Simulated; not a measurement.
Start from this file.

Space group Pm (No. 6). a = 4.247 Å, b = 4.247 Å, c = 9.789 Å, α = 90.00°, β = 90.00°, γ = 90.00°
```tsv
atom	site	symmetry	x	y	z
Gd	1a	m	0.5000	0.0000	0.7460
Gd	1b	m	0.0000	0.5000	0.2540
Si	1a	m	0.0000	0.0000	0.5000
Si	1b	m	0.5000	0.5000	0.5000
Si	1a	m	0.5000	0.0000	0.1314
Si	1b	m	0.0000	0.5000	0.8686
Pt	1a	m	0.0000	0.0000	0.0000
Pt	1b	m	0.5000	0.5000	0.0000
Pt	1a	m	0.5188	0.0000	0.3777
Pt	1b	m	0.0000	0.5000	0.6223
```

**Give a crystallographic description of this input.**

The stoichiometry is GdSi$_{2}$Pt$_{2}$. Its lattice is primitive monoclinic, its space group Pm (No. 6). Content of the cell: 2 Gd, 4 Si, 4 Pt (Z = 2). Gd is linked to nine Si and nine Pt (3.21 to 3.77 Å to Si, 3.19 to 3.61 Å to Pt). The bonds build a three-dimensional framework.

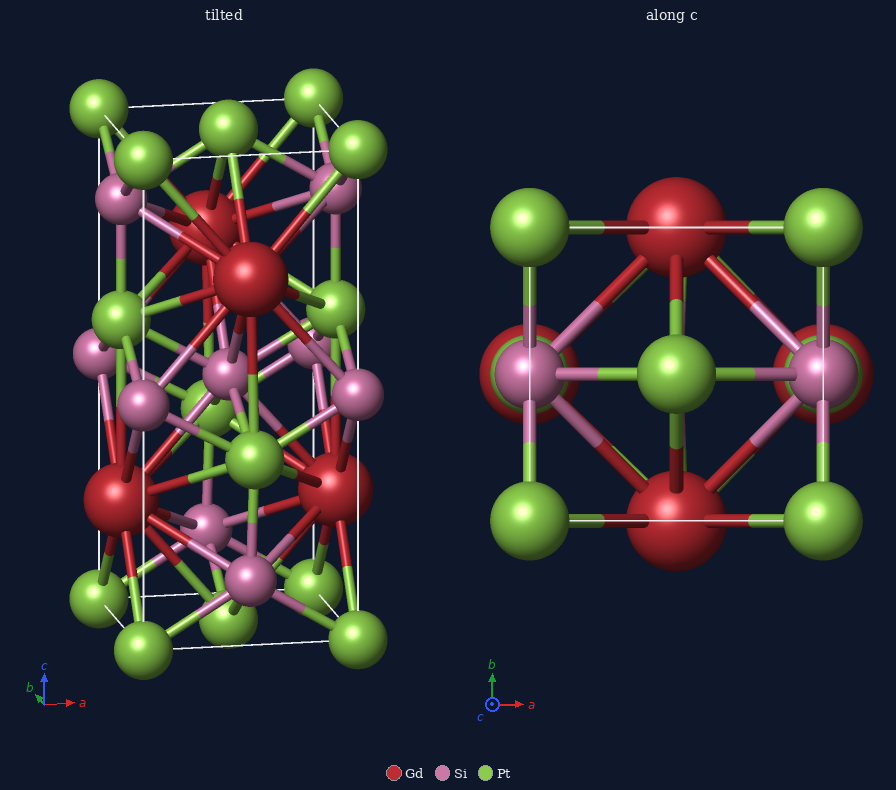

A ball-and-stick rendering, viewed slightly off an axis and along the c axis. One conventional unit cell is framed, with atoms on its boundary repeated. Colours: gadolinium red, silicon pink, platinum green.

Origin of the cell: a structure as deposited in the Crystallography Open Database. The cell was then strained or its atoms displaced on purpose. The program was used for an electronic-structure calculation on it.

At this level of theory the cell isn't at rest (force components up to 0.9 eV/Å), so its distances can differ from those at equilibrium, the more so the softer the solid.

Timing: the PBE+U single point behind this (10 atoms in its input) took 61 s of wall time on 4 threads of AMD EPYC 7R43 (Zen 3), with a peak memory of 1.2 GiB. Command: `dft run input.yaml --threads 4 --pin off --max-ram 8192MiB --backend cpu --events-out ev --progress --plain --runs-dir out`. The host was shared with other jobs. The program was a development build.
